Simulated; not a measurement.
## A series of single points on SrTiO3

System: SrTiO3 (10 atoms in the cell).
Method: DFT PBEsol, scalar-relativistic, plane waves, PAW, no spin polarisation.

The 7 runs differ only in the geometry, by a shift of atoms along one path in a fixed cell. The shift s is measured from run 4: O10 moves along the Cartesian direction (0.71, 0.71, 0.00), and Sr1, Sr2, O5, O6, O7, O8 and O9 with it in fixed proportion. The structure derives from an entry of the Crystallography Open Database.

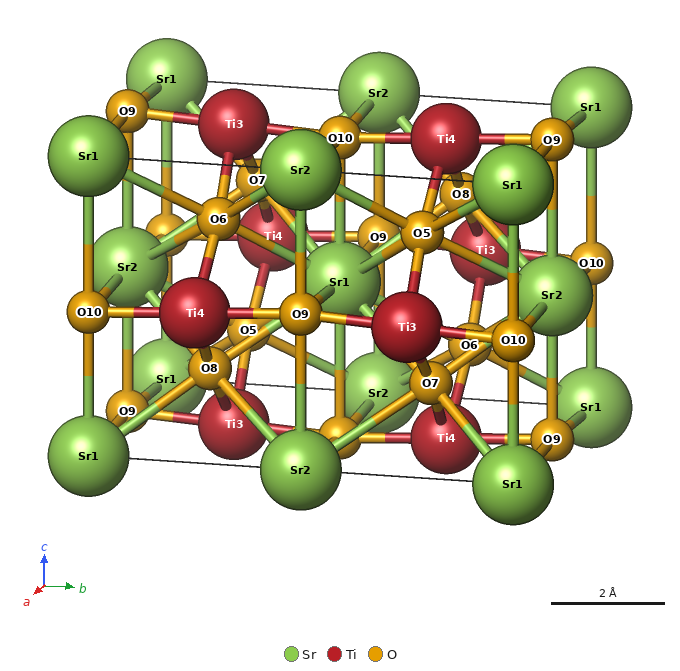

Figure 1. The structure of run 4 (ball-and-stick view of the cell 2 times as large as that of the calculation, set on its symmetry axes, seen slightly off an axis; atoms are numbered from 1 in the order of the input). An atom can appear more than once, as a periodic image.

## Input of run 4
```yaml
crystal:
  lattice:
    - [-3.8911201354, 0.0, -3.8911201354]
    - [0.0, -3.8911201354, -3.8911201354]
    - [-3.8911201354, -3.8911201354, 0.0]
  atoms:
    - { symbol: Sr, position: [0.0, 0.0, -0.0008948044] }
    - { symbol: Sr, position: [0.5, 0.5, 0.5008948044] }
    - { symbol: Ti, position: [0.25, 0.25, 0.25] }
    - { symbol: Ti, position: [0.75, 0.75, 0.75] }
    - { symbol: O, position: [0.5102219297, 0.0102219297, 0.4897780703] }
    - { symbol: O, position: [-0.0102219297, 0.4897780703, 0.0102219297] }
    - { symbol: O, position: [0.4897780703, -0.0102219297, 0.0102219297] }
    - { symbol: O, position: [0.0102219297, 0.5102219297, 0.4897780703] }
    - { symbol: O, position: [0.5, 0.5, 0.0204438594] }
    - { symbol: O, position: [1.0, 1.0, 0.4795561406] }
basis:
  ecutwfc: 420
kpoints:
  mp_grid: { grid: [6, 6, 6] }
hamiltonian:
  xc: pbesol
scf:
  occupations: { method: gaussian, width: 0.05 }
output:
  forces: true
  stress: true
  eigenvalues: true
```

Command:
```bash
dft run input.yaml --threads 2 --pin off --max-ram 5120MiB --backend cpu --events-out ev --progress --plain --runs-dir out
```

Run 6 differs from it as follows:
```diff
-    - { symbol: Sr, position: [0.0, 0.0, -0.0008948044] }
-    - { symbol: Sr, position: [0.5, 0.5, 0.5008948044] }
+    - { symbol: Sr, position: [0.0, 0.0, -0.0017896088] }
+    - { symbol: Sr, position: [0.5, 0.5, 0.5017896088] }
-    - { symbol: O, position: [0.5102219297, 0.0102219297, 0.4897780703] }
-    - { symbol: O, position: [-0.0102219297, 0.4897780703, 0.0102219297] }
-    - { symbol: O, position: [0.4897780703, -0.0102219297, 0.0102219297] }
-    - { symbol: O, position: [0.0102219297, 0.5102219297, 0.4897780703] }
-    - { symbol: O, position: [0.5, 0.5, 0.0204438594] }
-    - { symbol: O, position: [1.0, 1.0, 0.4795561406] }
+    - { symbol: O, position: [0.5204438594, 0.0204438594, 0.4795561406] }
+    - { symbol: O, position: [-0.0204438594, 0.4795561406, 0.0204438594] }
+    - { symbol: O, position: [0.4795561406, -0.0204438594, 0.0204438594] }
+    - { symbol: O, position: [0.0204438594, 0.5204438594, 0.4795561406] }
+    - { symbol: O, position: [0.5, 0.5, 0.0408877188] }
+    - { symbol: O, position: [1.0, 1.0, 0.4591122812] }
```

## Results, with one run withheld

| run | shift s of O10 (Å) | free energy per atom, from the lowest run given (meV) | pressure (GPa) | gap on the mesh (eV) | force along the path (eV/Å) |
| --- | --- | --- | --- | --- | --- |
| 1 | −0.4125 | 188.02 | 1.84 | 1.61 | 13.746 |
| 2 | −0.2625 | 36.74 | 0.40 | 1.80 | 6.571 |
| 3 | −0.0375 | 0.00 | 0.10 | 1.84 | −3.246 |
| 4 | 0.0000 | 15.25 | 0.22 | 1.82 | −4.894 |
| 5 | 0.0750 | 64.58 | 0.65 | 1.76 | −8.287 |
| 6 | 0.1125 | ? | ? | ? | ? |
| 7 | 0.1500 | 140.02 | 1.36 | 1.67 | −11.867 |

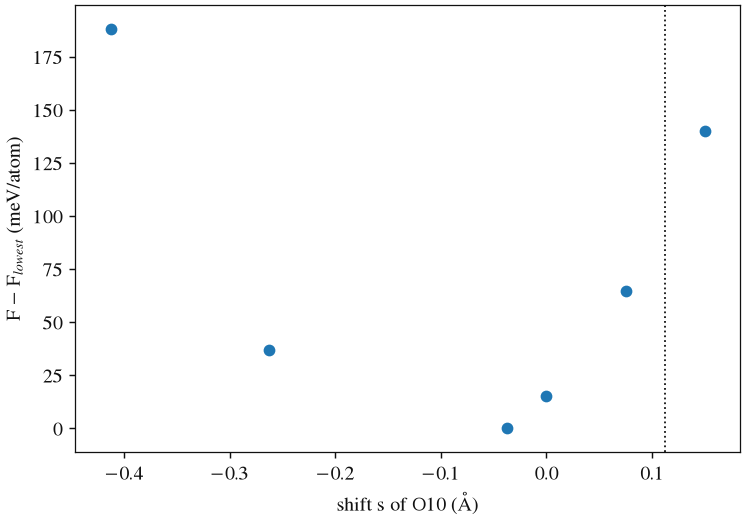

Figure 2. Free energy per atom of the runs given; the dotted line marks run 6.

What should run 6 give?

A cubic polynomial in the coordinate, fitted to the 6 runs given, misses them by at most 0.57 meV per atom. With x = s + 0.0813, it reads F = −10.829 + 140.41 x + 2219.7 x² − 50.108 x³ (meV per atom). At run 6 it gives 99.39 meV per atom, and the run itself gives 98.95. The slope of the fit gives a force −dF/ds of −9.951 eV/Å along the path (summed over the atoms that move), and the printed forces give −10.049 eV/Å. The fit has its minimum at s = −0.1129 Å. The gap on the mesh lies between 1.61 eV (run 1) and 1.84 eV (run 3); run 6 has 1.72 eV. These are gaps of this functional on this mesh, which can miss the band edges; they aren't the measured gap.

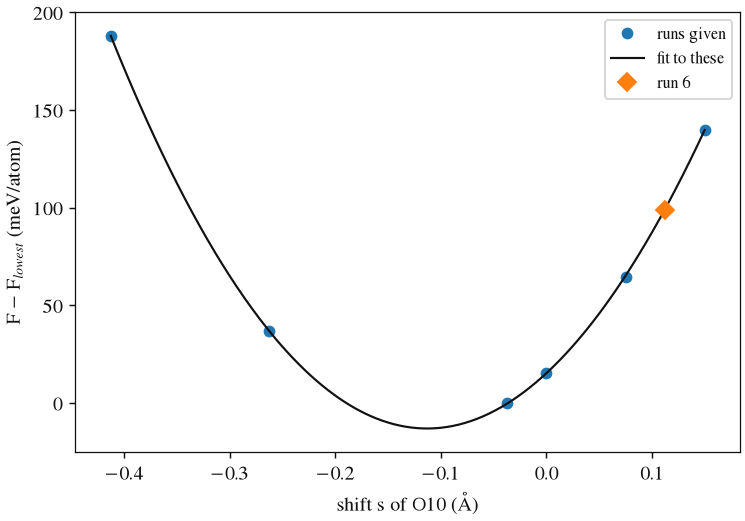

Figure 3. The fit and the withheld run.

## Output, shortened to warnings, some set-up lines, iterations and results (run 6)
```
Basis set: ecut = 420 eV, 2277 PW (Γ), exchange–correlation on 80×80×80 points (8 copies of the dense FFT grid, shifted against one another)
Symmetry: 8 space group operations
k-points: 46 of 216
Initial density: superposition of atomic densities (neutral atoms: chi_scale 0, normalization atom), corrected by the library's trained network
[...]
SCF iter   1: F=—  HF=-15313.440925 eV  |F-HF|=—  |Δ(HF+E_count)|=         —  Δρ=1.74e-2  dr2=3.14e-1  ethr=1.77e-3  ⟨swp⟩=8.7  Hψ=11193  notcnv=0  defer=8
SCF iter   2: F=—  HF=-15313.379819 eV  |F-HF|=—  |Δ(HF+E_count)|=   6.11e-2  Δρ=4.60e-3  dr2=2.89e-2  ethr=3.93e-4  ⟨swp⟩=2.0  Hψ=3769  notcnv=0  defer=131
SCF iter   3: F=—  HF=-15313.375344 eV  |F-HF|=—  |Δ(HF+E_count)|=   4.48e-3  Δρ=1.32e-3  dr2=2.16e-3  ethr=3.61e-5  ⟨swp⟩=2.0  Hψ=2889  notcnv=0  defer=39
SCF iter   4: F=—  HF=-15313.375107 eV  |F-HF|=—  |Δ(HF+E_count)|=   2.37e-4  Δρ=1.24e-4  dr2=1.03e-5  ethr=2.70e-6  ⟨swp⟩=2.0  Hψ=2642  notcnv=0  defer=39
SCF iter   5: F=—  HF=-15313.375109 eV  |F-HF|=—  |Δ(HF+E_count)|=   1.95e-6  Δρ=3.63e-5  dr2=1.23e-6  ethr=1.28e-8  ⟨swp⟩=2.6  Hψ=3565  notcnv=0  defer=39
SCF iter   6: F=—  HF=-15313.375111 eV  |F-HF|=—  |Δ(HF+E_count)|=   1.21e-6  Δρ=1.23e-5  dr2=1.95e-7  ethr=1.54e-9  ⟨swp⟩=2.0  Hψ=3376  notcnv=0  defer=39
SCF iter   7: F=-15313.375111 eV  HF=-15313.375111 eV  |F-HF|=3.46e-10  |Δ(HF+E_count)|=   5.83e-8  Δρ=3.41e-6  dr2=1.56e-8  ethr=1.25e-10  ⟨swp⟩=8.9  Hψ=9363  notcnv=0
SCF 1 converged in 7 iterations: F = -15313.375111 eV  dr2 = 1.56e-8
SCF converged after 7 iterations
Free energy (F): -15313.375111 eV
Harris-Foulkes:  -15313.375111 eV  (|F-HF|=3.46e-10)
Internal energy: -15313.375111 eV  (E = F + TS)
E sigma→0 (E₀):  -15313.375111 eV
Fermi energy:    11.042360 eV
--- Per-component energies (eV) ---
  E_band       = -400.324950
  E_kinetic    = 2093.055621
  E_local      = -4760.638583  (includes V_loc(G=0)·N_el)
  E_nonlocal   = 703.398592
  E_hartree    = 1665.833887
  E_xc         = -982.254132
  E_vxc        = -1138.331294  (∫ρ·V_xc dr)
  E_paw        = -8242.264553  (= ΣΔE_a)
  E_vpaw       = -629.495110  (= ΣTr[D̂ρ^β])
  E_aug_tail   = 0.014988  (compensation charges beyond the density's cutoff)
  E_ewald      = -5791.280122
  E_core_change = 0.759191  (= ΣΔE_core)
  E_smearing   = -0.000000  (= −TS)
  E_closure    = 0.000000  (closes the sum)
  Σ components = -15313.375111   (vs F -15313.375111, Δ=0.00e0)
--- Forces (eV/Å), atoms counted from 1 ---
  atom   1  Sr    -0.35029870    -0.35029870     0.00000000
  atom   2  Sr     0.35029870     0.35029870     0.00000000
  atom   3  Ti    -0.00000000    -0.00000000     0.00000000
  atom   4  Ti    -0.00000000    -0.00000000     0.00000000
  atom   5  O      0.00000000     0.00000000     1.76801293
  atom   6  O     -0.00000000     0.00000000    -1.76801293
  atom   7  O      0.00000000     0.00000000    -1.76801293
  atom   8  O      0.00000000     0.00000000     1.76801293
  atom   9  O      1.76958446     1.76958446     0.00000000
  atom  10  O     -1.76958446    -1.76958446     0.00000000
  max |Σ_I F_I| component: 6.66e-16 eV/Å
--- Stress (GPa, compression-positive) ---
        0.824559      -1.127788       0.000000
       -1.127788       0.824559      -0.000000
        0.000000       0.000000       1.234270
  P = ⅓ Tr σ = 0.9611 GPa (9.611 kbar)
```

Time and hardware: 7 timed runs behind this (PBEsol single point; inputs of 10 atoms) took 8.7 to 9.9 s of wall time each (median 9.3 s), on 2 threads of Arm Neoverse V1. The hosts were shared with other jobs. The program was a development build.
